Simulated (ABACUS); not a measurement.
System: BaBrF, space group P4/nmm, 6 atoms in the cell. The cell is scaled at fixed shape and fractional positions. At 25.20 Å³/atom, a = 4.508 Å, c = 7.441 Å (tetragonal axes). Method: r2SCAN, SG15 ONCV 1.2 PBE, no spin polarisation, no spin-orbit coupling, 4×4×3 k mesh, 1320 eV cutoff (ABACUS 3.10.1).

At 25.20 Å³/atom the lowest conduction levels at the points plotted lie 5.36 eV (Γ), 6.48 eV (X) and 6.89 eV (M) above the valence top at Γ.

Question: How does each level move from 23.69 Å³/atom to 26.71 Å³/atom?

Answer: Γ rises by 0.10 eV, X falls by 0.17 eV and M falls by 0.33 eV. Straight lines against ln V have slopes of +0.8 eV at Γ, −1.5 eV at X and −2.7 eV at M. The lowest is the one at Γ, over the whole range, so among these points the gap stays direct.

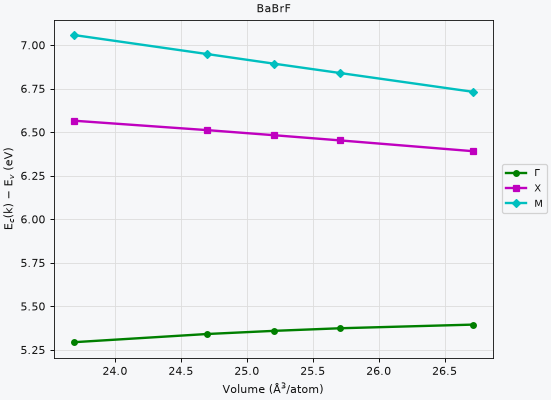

Lowest conduction level at each named k point, counted from the valence-band top at Γ.

```csv
volume,Γ (eV),X (eV),M (eV)
23.69 Å³/atom,5.29,6.57,7.06
24.70 Å³/atom,5.34,6.51,6.95
25.20 Å³/atom,5.36,6.48,6.89
25.71 Å³/atom,5.37,6.45,6.84
26.71 Å³/atom,5.39,6.39,6.73
```

The potentials were made for another functional. Spin-orbit coupling is left out, which matters for Br. LDA, GGA and most meta-GGA functionals understate gaps.

Wall-clock times with 6 atoms in the input: r2SCAN band structure, 2.2 min; r2SCAN equation of state (4 runs), 2.1 to 2.5 min each. They ran on 4 MPI ranks of AMD EPYC 7R43 (Zen 3). Launch command: `OMP_NUM_THREADS=1 mpirun -np 4 abacus > log`. The times give a sense of scale, and aren't a controlled comparison. The hosts were shared with other jobs.
